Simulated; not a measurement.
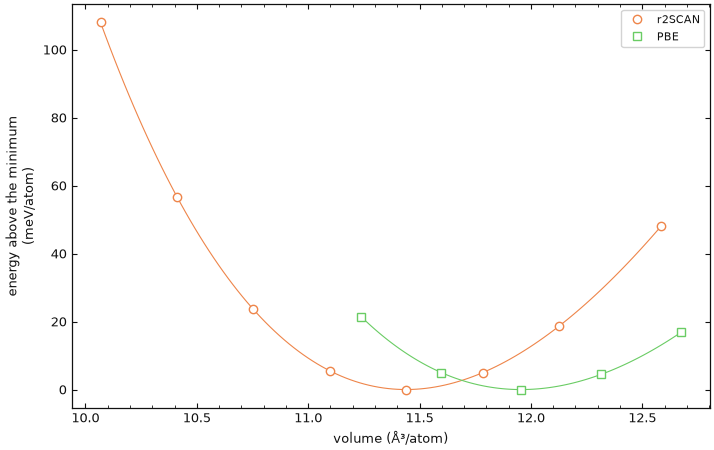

The figure shows the energy above the minimum against volume, with one curve for each functional, for Cu (space group Fm-3m).

Computed with an electronic-structure code: third-order Birch-Murnaghan fit to density functional energies at scaled volumes of the given relaxed cell, shape and atoms relaxed at each volume (as far as symmetry leaves them free); energies count from the fitted minimum; plane waves with PAW datasets, Γ-centred k mesh. All runs: no spin polarisation.

- k mesh: 20×20×20
- occupations: Gaussian
- smearing width: 0.1 eV

Settings that differ: r2SCAN: wave cutoff 500 eV; PBE: wave cutoff 420 eV.

### Order the curves by fitted equilibrium volume, smallest first.

r2SCAN 11.44, PBE 11.96 Å³/atom.

### Order the curves by fitted bulk modulus, smallest first.

PBE 141, r2SCAN 163 GPa.

Run times: 13 of the runs behind this took 2.3 to 33 s of wall time each (median 5.8 s), on 1 to 4 threads of various Arm Neoverse and Intel Xeon processors. The hosts were shared with other jobs. The program was a development build.
